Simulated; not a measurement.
The compound is MgO (space group P6_3/mmc, No. 194), taken as the geometry relaxed with the program, DFT, PBEsol, plane waves, PAW.

```cif
data_structure
_symmetry_space_group_name_H-M 'P6_3/mmc'
_symmetry_Int_Tables_number 194
_cell_length_a 3.4940
_cell_length_b 3.4940
_cell_length_c 4.1943
_cell_angle_alpha 90.000
_cell_angle_beta 90.000
_cell_angle_gamma 120.000
_cell_volume 44.34
loop_
_atom_site_label
_atom_site_type_symbol
_atom_site_symmetry_multiplicity
_atom_site_Wyckoff_symbol
_atom_site_fract_x
_atom_site_fract_y
_atom_site_fract_z
_atom_site_occupancy
Mg1 Mg 2 c 0.66667 0.33333 0.75000 1
O1 O 2 d 0.66667 0.33333 0.25000 1
```

Bonds are taken as Mg–O below 2.4 Å. Atoms with one bond or none are removed and atoms with two bonds are replaced by edges, until no such atom is left.

What net does this leave?

The result is a uninodal 5-connected, three-periodic net: Mg and O are 5-connected nodes. It is the bnn net, known from eclipsed honeycomb layers linked along c. It is a single net, without interpenetration.

| node | links | point symbol | coordination sequence |
| --- | --- | --- | --- |
| Mg and O | 5 | 4^6.6^4 | 5 14 29 50 77 110 |

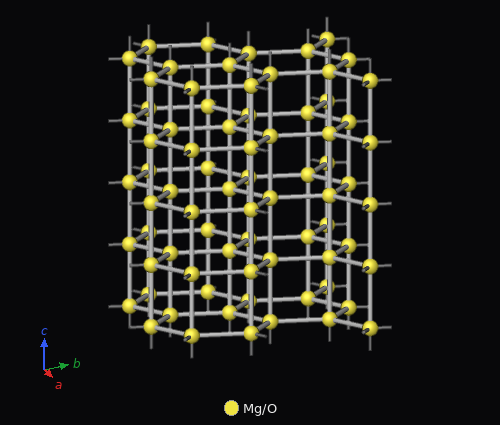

Nodes are coloured by topological kind. Short stubs are edges that leave the cut-out.

The PBEsol relaxation behind this (4 atoms in its input) took 10 s of wall time on 2 threads of Arm Neoverse V1, with a peak memory of 0.34 GiB. Launch command: `dft run input.yaml --threads 2 --pin off --max-ram 2211MiB --backend cpu --events-out ev --progress --plain --runs-dir out`. The host was shared, so the time is rough. The program was a development build.
